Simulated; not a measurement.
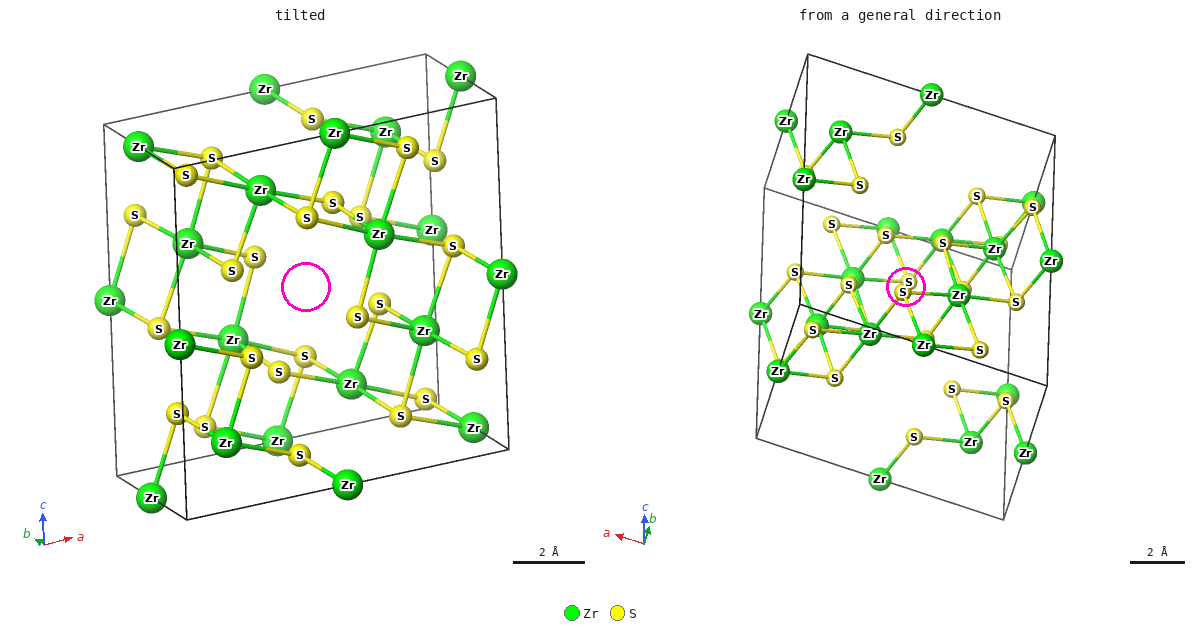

Drawn in the ball-and-stick manner and seen slightly off an axis and from a general direction. One supercell is framed, with atoms on its boundary repeated. The host is ZrS₂, in a cell of 36 sites, and the cell carries a charge of -1. A ring marks the defect's site.

### Describe the defect.

A zirconium vacancy. Around the empty site lie six S at about 2.6 to 2.7 Å.

Method used: DFT PBE, scalar-relativistic, plane waves, PAW. It ran with cutoff 420 eV, Brillouin-zone sampling on a 2×2×2 mesh, Gaussian smearing of 0.01 eV, collinear spins.

### Is a magnetic moment found?

Yes, a net moment of 2.0 μB per cell in this solution.

The atoms were relaxed in the host's cell with the program, DFT PBE, scalar-relativistic, plane waves, PAW.

Time and hardware: the PBE relaxation behind this (35 atoms in its input) needed 2.7 min (wall time) on 4 threads of AMD EPYC 9R45 (Zen 5), with a peak memory of 3.6 GiB. The machine was shared with other jobs. The program was a development build.
